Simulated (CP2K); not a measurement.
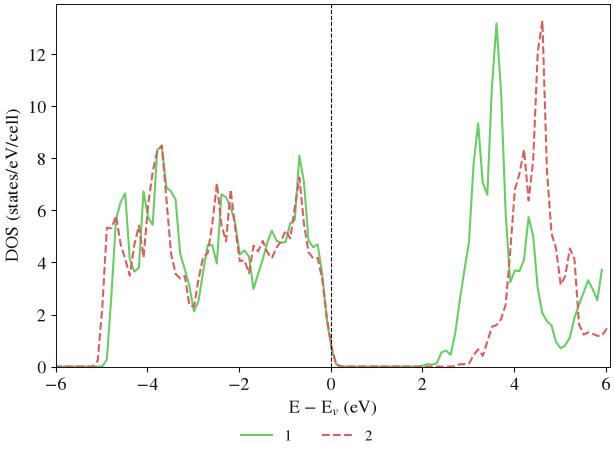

Total densities of states of anatase TiO₂, space group I4_1/amd, 6 atoms in the primitive cell (a = 3.784 Å, c = 9.515 Å (tetragonal axes)), by two methods on the same cell. Each is counted from its own valence-band top.

> Which curve is which? The methods: PBE, PBE+U (6.0 eV).

1 is PBE; 2 is PBE+U (6.0 eV). PBE gives a gap of 2.07 eV and PBE+U (6.0 eV) gives a gap of 2.81 eV.

Settings. PBE: GTH_POTENTIALS Ti GTH-PBE-q12, O GTH-PBE-q6; DZVP-MOLOPT-SR-GTH basis, no spin polarisation, no spin-orbit coupling, 8×8×8 k mesh in the self-consistent step, Fermi-Dirac smearing of 0.05 eV (CP2K 2026.2). PBE+U (6.0 eV): Ti d U = 6.0 eV, GTH_POTENTIALS Ti GTH-PBE-q12, O GTH-PBE-q6; DZVP-MOLOPT-SR-GTH basis, no spin polarisation, no spin-orbit coupling, 8×8×8 k mesh in the self-consistent step, Fermi-Dirac smearing of 0.05 eV (CP2K 2026.2).

Gaps are the smallest over all k points computed. The basis of atomic orbitals isn't converged, which shifts gaps and empty levels. LDA, GGA and most meta-GGA functionals understate gaps. The cell is at 5 GPa in PBE.

Time and hardware: of two timed runs behind this (inputs of 6 atoms), the shorter took 95 s of wall time and the longer 1.8 min, on one thread of Arm Neoverse V2. Launch command: `OMP_NUM_THREADS=1 cp2k.psmp -i tio2_pdos.inp -o tio2_pdos.out`. The hosts were shared with other jobs, which can slow a run.
